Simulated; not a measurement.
The coordinates of a crystal:

```yaml
crystal:
  lattice:
    - [3.14073, 0.00000, 0.00000]
    - [-1.57036, 2.71995, 0.00000]
    - [0.00000, 0.00000, 28.01391]
  atoms:
    - { symbol: Mo, position: [0.66667, 0.33333, 0.49643] }
    - { symbol: Mo, position: [0.33333, 0.66667, 0.27196] }
    - { symbol: Mo, position: [0.33333, 0.66667, 0.72090] }
    - { symbol: S, position: [0.33333, 0.66667, 0.55566] }
    - { symbol: S, position: [0.66667, 0.33333, 0.33120] }
    - { symbol: S, position: [0.66667, 0.33333, 0.78008] }
    - { symbol: S, position: [0.33333, 0.66667, 0.44434] }
    - { symbol: S, position: [0.66667, 0.33333, 0.21992] }
    - { symbol: S, position: [0.66667, 0.33333, 0.66880] }
```

Describe what this structure looks like.

Answer. Formula: MoS₂. In the cell are 3 Mo, 6 S, which makes 3 formula units. Mo is linked to six S in a trigonal prismatic arrangement at 2.33 to 2.46 Å. Each S atom is coordinated by three Mo in a trigonal pyramidal arrangement at 2.33 to 2.46 Å. Some metal-metal contacts may not be counted. The contacts within bonding distance build MoS2 layers parallel to (001).

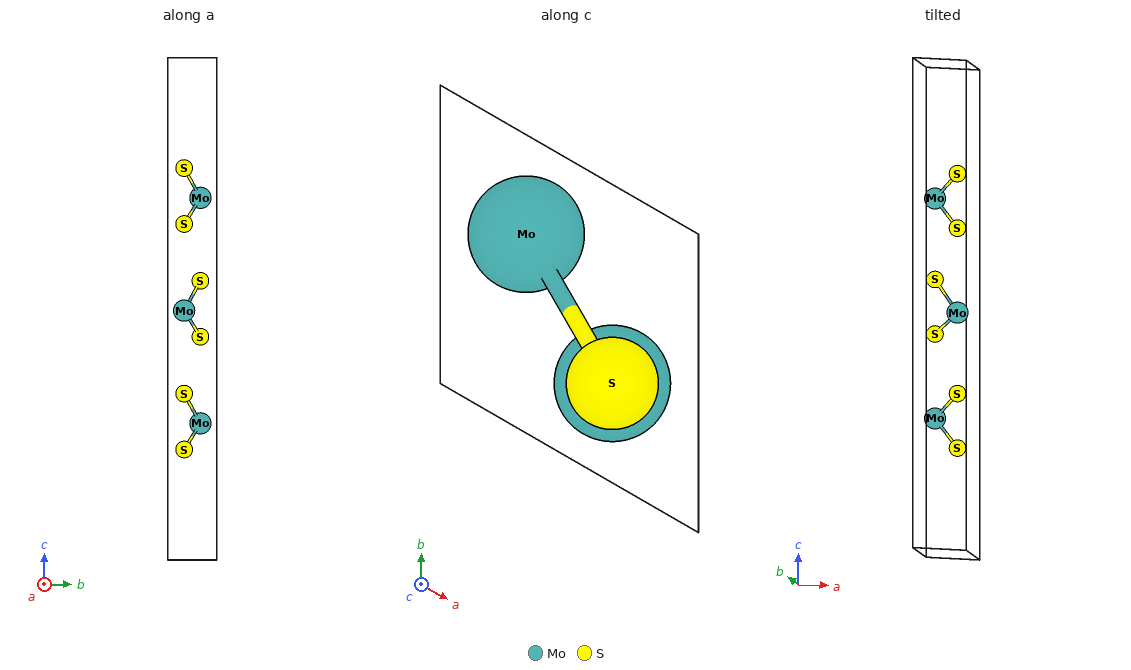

Structure drawing (ball-and-stick), viewed along the a axis, along the c axis and slightly off an axis. The parallelepiped is the simulation cell. Colours: molybdenum teal, sulfur yellow.

The cell started as a structure listed in the Materials Project. The cell was then strained or its atoms displaced on purpose. An electronic-structure calculation with the program was run on it.

At this level of theory the run's own cell isn't at rest (forces up to 3.1 eV/Å), so its distances can differ from those at equilibrium, the more so the softer the solid.

Time and hardware: the PBEsol single point behind this (9 atoms in its input) needed 24 s of wall time on 2 threads of Intel Xeon at 2.5 GHz (Skylake/Cascade Lake), with a peak memory of 0.58 GiB. Command: `dft run input.yaml --threads 2 --pin off --max-ram 5120MiB --backend cpu --events-out ev --progress --plain --runs-dir out`. The host was shared with other jobs. The program was a development build.
